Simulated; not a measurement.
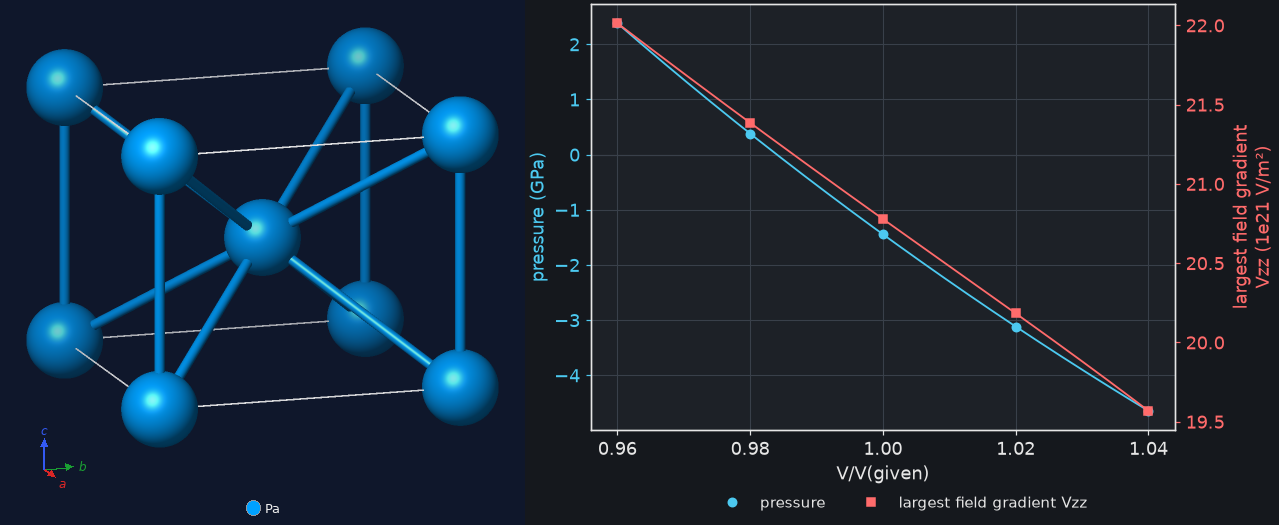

**Figure.** Pressure and largest field gradient Vzz against V/V(given) for Pa, space group I4/mmm (No. 139). The conventional cell is drawn beside the plot.

V(given) is 25.18 Å³/atom.

The pressure falls from 2.381 GPa at V/V(given) 0.96 to −4.645 GPa at 1.04, and changes sign near 0.98. The largest field gradient Vzz falls from 22.013 1e21 V/m² at V/V(given) 0.96 to 19.568 1e21 V/m² at 1.04. The volume at zero pressure from a fit of the pressures is 24.8 Å³/atom. The bulk modulus from that fit is 92.4 GPa.

Method: periodic Kohn-Sham DFT of a crystal at fixed atoms, scaled to the stated factor times the given cell; pressure positive in compression. Level: PBE, no spin-orbit coupling.

```csv
setting,value
method,frozen-core PAW
relativity,scalar
k mesh,13×13×13
occupations,Fermi–Dirac
smearing width,0.05 eV
wave cutoff,420 eV
PAW set,soft_2
```

Structure:
```
Pa
1.0
    -1.97000    1.97000    1.62200
     1.97000   -1.97000    1.62200
     1.97000    1.97000   -1.62200
Pa
1
Direct
  0.00000 0.00000 0.00000
```

Limits of the calculation: field gradient without spin-orbit coupling on heavy atoms; no gap: field gradients move with the k mesh; no spin-orbit coupling on heavy atoms; open f shell, the state may not be the lowest; shape and atomic fractions are frozen while scaling, which makes layered, chain and framework solids too stiff.

Timing: 5 timed runs behind this took 4.5 to 11 s of wall time each (median 6.1 s), on one thread of Intel Xeon Platinum 8488C (Sapphire Rapids). Launch command: `dft run input.yaml --threads 1 --pin off --max-ram 2048MiB --backend cpu --events-out ev --progress --plain --runs-dir out`. The hosts were shared, so the times are rough. The program was a development build.
